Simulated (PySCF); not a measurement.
## Density-of-states run, with input and output: Ge (part 1 of 2)

System: Ge (2 atoms in the cell).
Method: Kohn-Sham DFT of a periodic cell in Gaussian orbitals, PBEsol, DZVP-MOLOPT-SR/GTH-PBE, no spin polarisation (PySCF 2.14.0).

The structure derives from a Materials Project entry.

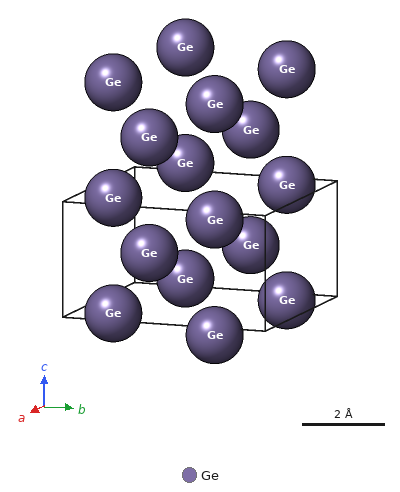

The structure (spheres-only view of the cell 2 times as large as that of the calculation, set on its symmetry axes, repeated 1 × 1 × 2, seen slightly off an axis). An atom can appear more than once, as a periodic image.

The input:
```python
import json
import numpy as np
from pyscf.pbc import gto, scf, dft, df

cell = gto.Cell()
cell.basis = 'DZVP-MOLOPT-SR-GTH-q4'
cell.pseudo = 'GTH-PBE-q4'
cell.fromfile('Ge.xyz')
cell.ke_cutoff = 112  # hartree
cell.exp_to_discard = 0.02
cell.precision = 1e-08
cell.space_group_symmetry = True
cell.symmorphic = False
cell.max_memory = 5880  # MB
cell.verbose = 4
cell.build()

res = {}
kpts = cell.make_kpts([11, 11, 11], space_group_symmetry=True, time_reversal_symmetry=True)
cell.space_group_symmetry = False  # the mesh holds the operations; no search on the supercells of the integral code
mf = dft.KRKS(cell, kpts, xc='pbesol')
mf = mf.multigrid_numint()
mf = mf.smearing(sigma=0.00183747, method='fermi')  # hartree
mf.conv_tol = 1e-07
mf.max_cycle = 60

mf.kernel()
res.update(converged=bool(mf.converged), e_tot=mf.e_tot, nelec=cell.nelectron, nao=cell.nao, mesh=list(map(int, cell.mesh)), a=cell.lattice_vectors().tolist(), coords=cell.atom_coords().tolist(),
           mo_energy=[np.real(x).tolist() for x in mf.mo_energy], mo_occ=[np.real(x).tolist() for x in mf.mo_occ])
res.update(e_free=mf.e_free, e_zero=mf.e_zero)
res.update(kpts=kpts.kpts_scaled_ibz.tolist(), weights=kpts.weights_ibz.tolist())
res['parts'] = {k: float(np.real(v)) for k, v in mf.scf_summary.items() if np.isscalar(v)}
json.dump(res, open('results.json', 'w'))
if not mf.converged:
    raise SystemExit('SCF not converged')

print('levels (eV)')
for i, kp in enumerate(res['kpts'][:40]):
    print('k %7.4f %7.4f %7.4f  ' % tuple(kp), ' '.join('%.3f' % (x * 27.211386) for x in res['mo_energy'][i][:9]))

mf = mf.to_khf()  # unfold to the whole mesh
kpts = mf.kpts
# Mulliken populations
dm, s = np.asarray(mf.make_rdm1()), np.asarray(mf.get_ovlp())
sites = cell.aoslice_by_atom()[:, 2:]
tot = np.einsum('kij,kji->i', dm, s).real / len(kpts)
res['mulliken'] = [cell.atom_charge(i) - tot[a0:a1].sum() for i, (a0, a1) in enumerate(sites)]
print('Mulliken charges', np.round(res['mulliken'], 5))

# density of states, Gaussians of 0.15 eV
e = np.asarray(mf.mo_energy).real.reshape(1, -1) * 27.211386
ef = mf.get_fermi()
ef = np.max(ef) * 27.211386
x = np.arange(-15, 10.01, 0.1) + round(ef, 1)
dos = np.exp(-((x[:, None, None] - e) / 0.15) ** 2 / 2).sum(-1).T / (0.15 * np.sqrt(2 * np.pi) * len(kpts)) * 2
res.update(dos_e=x.tolist(), dos=dos.tolist())
for a, b in zip(x[::5], dos.T[::5]):
    print('%8.2f' % a, ' '.join('%9.4f' % y for y in b))

# density on a uniform mesh
grids = dft.gen_grid.UniformGrids(cell)
grids.mesh = [21, 21, 21]
grids.build()
ni = dft.numint.KNumInt()
rho = [ni.get_rho(cell, x, grids, kpts) for x in [dm]]
np.save('rho.npy', np.reshape(rho, (-1, *grids.mesh)))
res['done'] = True
json.dump(res, open('results.json', 'w'))
```

File Ge.xyz:
```
2
Lattice="-2.4958980000 2.6508630000 1.4369470000 2.4958980000 -2.6508630000 1.4369470000 2.4958980000 2.6508630000 -1.4369470000" Properties=species:S:1:pos:R:3 pbc="T T T"
Ge     0.0000000000      1.3254315000      0.1840930280
Ge     2.4958980000      1.3254315000      1.2528539720
```

Launched with:
```bash
OMP_NUM_THREADS=4 python -u run.py > log
```

Output:
```
Discarded 0 diffused primitive functions, 0 contracted functions
time reversal: False
k-points in IBZ                         weights
  0:  0.000000,  0.000000,  0.000000    1/1331
  1:  0.545455,  0.000000,  0.000000    4/1331
  2:  0.545455,  0.000000,  0.454545    4/1331
  3:  0.545455,  0.454545,  0.000000    4/1331
  4:  0.545455,  0.454545,  0.454545    2/1331
  5:  0.545455,  0.454545,  0.545455    2/1331
  6:  0.545455,  0.545455,  0.454545    2/1331
  7:  0.636364, -0.000000,  0.000000    4/1331
  8:  0.636364, -0.000000,  0.363636    4/1331
  9:  0.636364,  0.363636,  0.000000    4/1331
 10:  0.636364,  0.363636,  0.363636    2/1331
 11:  0.636364,  0.363636,  0.454545    4/1331
 12:  0.636364,  0.363636,  0.545455    4/1331
 13:  0.636364,  0.363636,  0.636364    2/1331
 14:  0.636364,  0.454545,  0.363636    4/1331
 15:  0.636364,  0.454545,  0.454545    8/1331
 16:  0.636364,  0.454545,  0.545455    4/1331
 17:  0.636364,  0.545455,  0.363636    4/1331
 18:  0.636364,  0.545455,  0.454545    4/1331
 19:  0.636364,  0.636364,  0.363636    2/1331
 20:  0.727273,  0.000000,  0.000000    4/1331
 21:  0.727273, -0.000000,  0.272727    4/1331
 22:  0.727273, -0.000000,  0.636364    8/1331
 23:  0.727273,  0.272727,  0.000000    4/1331
 24:  0.727273,  0.272727,  0.272727    2/1331
 25:  0.727273,  0.272727,  0.363636    4/1331
 26:  0.727273,  0.272727,  0.454545    4/1331
 27:  0.727273,  0.272727,  0.545455    4/1331
 28:  0.727273,  0.272727,  0.636364    4/1331
 29:  0.727273,  0.272727,  0.727273    2/1331
 30:  0.727273,  0.363636,  0.272727    4/1331
 31:  0.727273,  0.363636,  0.363636    8/1331
 32:  0.727273,  0.363636,  0.454545    8/1331
 33:  0.727273,  0.363636,  0.545455    8/1331
 34:  0.727273,  0.363636,  0.636364    4/1331
 35:  0.727273,  0.454545,  0.272727    4/1331
 36:  0.727273,  0.454545,  0.363636    8/1331
 37:  0.727273,  0.454545,  0.454545    8/1331
 38:  0.727273,  0.454545,  0.545455    4/1331
 39:  0.727273,  0.545455,  0.000000    8/1331
 40:  0.727273,  0.545455,  0.272727    4/1331
 41:  0.727273,  0.545455,  0.363636    8/1331
 42:  0.727273,  0.545455,  0.454545    4/1331
 43:  0.727273,  0.545455,  0.727273    8/1331
 44:  0.727273,  0.636364,  0.000000    8/1331
 45:  0.727273,  0.636364,  0.272727    4/1331
 46:  0.727273,  0.636364,  0.363636    4/1331
 47:  0.727273,  0.636364,  0.636364    8/1331
 48:  0.727273,  0.727273,  0.272727    2/1331
 49:  0.727273,  0.727273,  0.545455    8/1331
 50:  0.818182,  0.000000,  0.000000    4/1331
 51:  0.818182,  0.000000,  0.181818    4/1331
 52:  0.818182, -0.000000,  0.454545    8/1331
 53:  0.818182, -0.000000,  0.545455    8/1331
 54:  0.818182, -0.000000,  0.636364    8/1331
 55:  0.818182,  0.000000,  0.727273    8/1331
 56:  0.818182,  0.181818,  0.000000    4/1331
 57:  0.818182,  0.181818,  0.181818    2/1331
 58:  0.818182,  0.181818,  0.272727    4/1331
 59:  0.818182,  0.181818,  0.363636    4/1331
 60:  0.818182,  0.181818,  0.454545    4/1331
 61:  0.818182,  0.181818,  0.545455    4/1331
 62:  0.818182,  0.181818,  0.636364    4/1331
 63:  0.818182,  0.181818,  0.727273    4/1331
 64:  0.818182,  0.181818,  0.818182    2/1331
 65:  0.818182,  0.272727,  0.181818    4/1331
 66:  0.818182,  0.272727,  0.272727    8/1331
 67:  0.818182,  0.272727,  0.363636    8/1331
 68:  0.818182,  0.272727,  0.454545    8/1331
 69:  0.818182,  0.272727,  0.545455    8/1331
 70:  0.818182,  0.272727,  0.636364    8/1331
 71:  0.818182,  0.272727,  0.727273    4/1331
 72:  0.818182,  0.363636,  0.000000    8/1331
 73:  0.818182,  0.363636,  0.181818    4/1331
 74:  0.818182,  0.363636,  0.272727    8/1331
 75:  0.818182,  0.363636,  0.363636    8/1331
 76:  0.818182,  0.363636,  0.454545    8/1331
 77:  0.818182,  0.363636,  0.545455    8/1331
 78:  0.818182,  0.363636,  0.636364    4/1331
 79:  0.818182,  0.363636,  0.818182    8/1331
 80:  0.818182,  0.454545,  0.000000    8/1331
 81:  0.818182,  0.454545,  0.181818    4/1331
 82:  0.818182,  0.454545,  0.272727    8/1331
 83:  0.818182,  0.454545,  0.363636    8/1331
 84:  0.818182,  0.454545,  0.454545    8/1331
 85:  0.818182,  0.454545,  0.545455    4/1331
 86:  0.818182,  0.454545,  0.727273    8/1331
 87:  0.818182,  0.545455,  0.000000    8/1331
 88:  0.818182,  0.545455,  0.181818    4/1331
 89:  0.818182,  0.545455,  0.272727    8/1331
 90:  0.818182,  0.545455,  0.363636    8/1331
 91:  0.818182,  0.545455,  0.454545    4/1331
 92:  0.818182,  0.545455,  0.636364    8/1331
 93:  0.818182,  0.636364,  0.000000    8/1331
 94:  0.818182,  0.636364,  0.181818    4/1331
 95:  0.818182,  0.636364,  0.272727    8/1331
 96:  0.818182,  0.636364,  0.363636    4/1331
 97:  0.818182,  0.636364,  0.545455    8/1331
 98:  0.818182,  0.727273,  0.000000    8/1331
 99:  0.818182,  0.727273,  0.181818    4/1331
100:  0.818182,  0.727273,  0.272727    4/1331
101:  0.818182,  0.727273,  0.454545    8/1331
102:  0.818182,  0.727273,  0.636364    8/1331
103:  0.818182,  0.727273,  0.727273    8/1331
104:  0.818182,  0.727273,  0.818182    8/1331
105:  0.818182,  0.818182,  0.181818    2/1331
106:  0.818182,  0.818182,  0.363636    8/1331
107:  0.818182,  0.818182,  0.727273    8/1331
108:  0.818182,  0.818182,  0.818182    8/1331
109:  0.909091,  0.000000,  0.000000    4/1331
110:  0.909091, -0.000000,  0.090909    4/1331
111:  0.909091, -0.000000,  0.272727    8/1331
112:  0.909091,  0.000000,  0.363636    8/1331
113:  0.909091, -0.000000,  0.454545    8/1331
114:  0.909091, -0.000000,  0.545455    8/1331
115:  0.909091, -0.000000,  0.636364    8/1331
116:  0.909091,  0.000000,  0.727273    8/1331
117:  0.909091,  0.000000,  0.818182    8/1331
118:  0.909091,  0.090909, -0.000000    4/1331
119:  0.909091,  0.090909,  0.090909    2/1331
120:  0.909091,  0.090909,  0.181818    4/1331
121:  0.909091,  0.090909,  0.272727    4/1331
122:  0.909091,  0.090909,  0.363636    4/1331
123:  0.909091,  0.090909,  0.454545    4/1331
124:  0.909091,  0.090909,  0.545455    4/1331
125:  0.909091,  0.090909,  0.636364    4/1331
126:  0.909091,  0.090909,  0.727273    4/1331
127:  0.909091,  0.090909,  0.818182    4/1331
128:  0.909091,  0.090909,  0.909091    2/1331
129:  0.909091,  0.181818,  0.000000    8/1331
130:  0.909091,  0.181818,  0.090909    4/1331
131:  0.909091,  0.181818,  0.181818    8/1331
132:  0.909091,  0.181818,  0.272727    8/1331
133:  0.909091,  0.181818,  0.363636    8/1331
134:  0.909091,  0.181818,  0.454545    8/1331
135:  0.909091,  0.181818,  0.545455    8/1331
136:  0.909091,  0.181818,  0.636364    8/1331
137:  0.909091,  0.181818,  0.727273    8/1331
138:  0.909091,  0.181818,  0.818182    4/1331
139:  0.909091,  0.181818,  0.909091    8/1331
140:  0.909091,  0.272727,  0.000000    8/1331
141:  0.909091,  0.272727,  0.090909    4/1331
142:  0.909091,  0.272727,  0.181818    8/1331
143:  0.909091,  0.272727,  0.272727    8/1331
144:  0.909091,  0.272727,  0.363636    8/1331
145:  0.909091,  0.272727,  0.454545    8/1331
146:  0.909091,  0.272727,  0.545455    8/1331
147:  0.909091,  0.272727,  0.636364    8/1331
148:  0.909091,  0.272727,  0.727273    4/1331
149:  0.909091,  0.272727,  0.818182    8/1331
150:  0.909091,  0.363636,  0.000000    8/1331
151:  0.909091,  0.363636,  0.090909    4/1331
152:  0.909091,  0.363636,  0.181818    8/1331
153:  0.909091,  0.363636,  0.272727    8/1331
154:  0.909091,  0.363636,  0.363636    8/1331
155:  0.909091,  0.363636,  0.454545    8/1331
156:  0.909091,  0.363636,  0.545455    8/1331
157:  0.909091,  0.363636,  0.636364    4/1331
158:  0.909091,  0.363636,  0.727273    8/1331
159:  0.909091,  0.454545,  0.000000    8/1331
160:  0.909091,  0.454545,  0.090909    4/1331
161:  0.909091,  0.454545,  0.181818    8/1331
162:  0.909091,  0.454545,  0.272727    8/1331
163:  0.909091,  0.454545,  0.363636    8/1331
164:  0.909091,  0.454545,  0.454545    8/1331
165:  0.909091,  0.454545,  0.545455    4/1331
166:  0.909091,  0.454545,  0.636364    8/1331
167:  0.909091,  0.454545,  0.818182    8/1331
168:  0.909091,  0.545455,  0.000000    8/1331
169:  0.909091,  0.545455,  0.090909    4/1331
170:  0.909091,  0.545455,  0.181818    8/1331
171:  0.909091,  0.545455,  0.272727    8/1331
172:  0.909091,  0.545455,  0.363636    8/1331
173:  0.909091,  0.545455,  0.454545    4/1331
174:  0.909091,  0.545455,  0.545455    8/1331
175:  0.909091,  0.545455,  0.727273    8/1331
176:  0.909091,  0.545455,  0.818182    8/1331
177:  0.909091,  0.636364,  0.000000    8/1331
178:  0.909091,  0.636364,  0.090909    4/1331
179:  0.909091,  0.636364,  0.181818    8/1331
180:  0.909091,  0.636364,  0.272727    8/1331
181:  0.909091,  0.636364,  0.363636    4/1331
182:  0.909091,  0.636364,  0.454545    8/1331
183:  0.909091,  0.636364,  0.545455    8/1331
184:  0.909091,  0.636364,  0.636364    8/1331
185:  0.909091,  0.636364,  0.727273    8/1331
186:  0.909091,  0.636364,  0.818182    8/1331
187:  0.909091,  0.636364,  0.909091    8/1331
188:  0.909091,  0.727273,  0.000000    8/1331
189:  0.909091,  0.727273,  0.090909    4/1331
190:  0.909091,  0.727273,  0.181818    8/1331
191:  0.909091,  0.727273,  0.272727    4/1331
192:  0.909091,  0.727273,  0.363636    8/1331
193:  0.909091,  0.727273,  0.454545    8/1331
194:  0.909091,  0.727273,  0.545455    8/1331
195:  0.909091,  0.727273,  0.636364    8/1331
196:  0.909091,  0.727273,  0.727273    8/1331
197:  0.909091,  0.727273,  0.818182    8/1331
198:  0.909091,  0.727273,  0.909091    8/1331
199:  0.909091,  0.818182,  0.000000    8/1331
200:  0.909091,  0.818182,  0.090909    4/1331
201:  0.909091,  0.818182,  0.181818    4/1331
202:  0.909091,  0.818182,  0.272727    8/1331
203:  0.909091,  0.818182,  0.363636    8/1331
204:  0.909091,  0.818182,  0.454545    8/1331
205:  0.909091,  0.818182,  0.545455    8/1331
```

The PySCF run behind this (2 atoms in its input) took 4.1 min on 4 threads of Arm Neoverse V2. The host was shared, so the time is rough.
